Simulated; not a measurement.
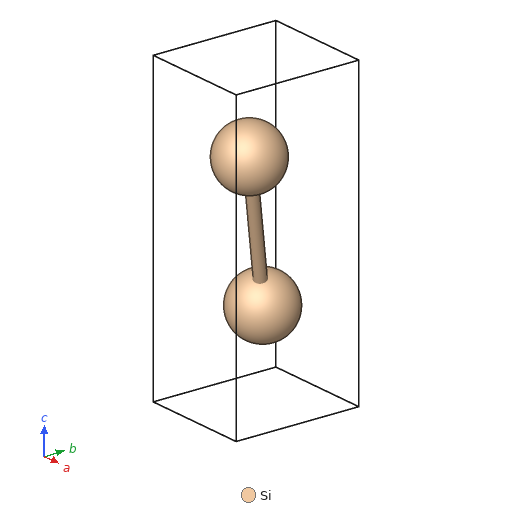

System: Si, space group P6_3/mmc (No. 194). The picture shows the cell.

Starting cell:
```
CELL_PARAMETERS angstrom
2.65107 0.00000 0.00000
-1.32553 2.29589 0.00000
0.00000 0.00000 4.54174
ATOMIC_POSITIONS crystal
Si 0.33333 0.66667 0.25000
Si 0.66667 0.33333 0.75000
```

Displacement pattern for amplitude 1 (x, y, z for each atom, in the order of the cell):
| atom | x | y | z |
| --- | --- | --- | --- |
| Si1 | 0.00 | 0.00 | 1.00 |
| Si2 | 0.00 | 0.00 | −1.00 |

Method: a normal mode of the cell frozen into a crystal at growing amplitude, by plane-wave density functional theory with PAW datasets, free energies less that of the undisturbed cell; scalar-relativistic. Level: LDA, no spin polarisation.

- wave cutoff: 420 eV
- k mesh: 24×24×14
- occupations: Gaussian
- smearing width: 0.15 eV
- k shift: (0, 0, 0) (mesh steps)
- start: relaxed

The points at mode amplitude −0.15, −0.05, 0.1 and 0.2 follow from computed ones by symmetry.

Describe the result: the energy change and force along the mode against mode amplitude. The mode amplitude takes the values −0.200, −0.150, −0.100, −0.050, 0.000, 0.025, 0.050, 0.075, 0.100, 0.125, 0.150, 0.175, 0.200 Å.

The energy rises on both sides of the starting structure, which is therefore the lowest of these points. The energy change is 349.4 meV/cell at mode amplitude −0.200 Å and 349.4 meV/cell at 0.200 Å; the lowest computed point is at mode amplitude 0.000 Å (0.0 meV/cell), in a single well. The force along the mode falls from 4.20 eV/Å at mode amplitude −0.200 Å to −4.20 eV/Å at 0.200 Å, and changes sign near 0.000 Å. The phonon wavenumber is 266 cm⁻¹.

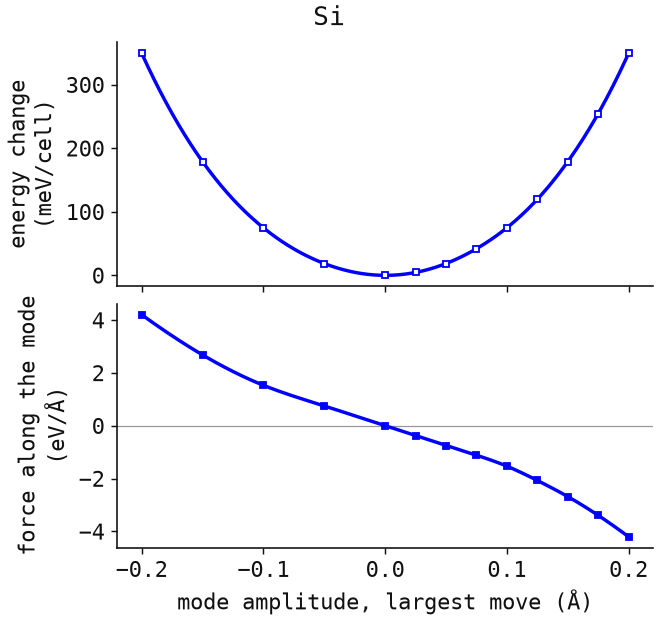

Time and hardware: 9 of the runs behind this (LDA single point; inputs of 2 atoms) took 3.2 to 7.1 s of wall time each (median 5 s), on 2 threads of Intel Xeon Platinum 8259CL (Skylake/Cascade Lake). Launch command: `dft run input.yaml --threads 2 --pin off --max-ram 5120MiB --backend cpu --events-out ev --progress --plain --runs-dir out`. The hosts were shared, and the program was a development build.
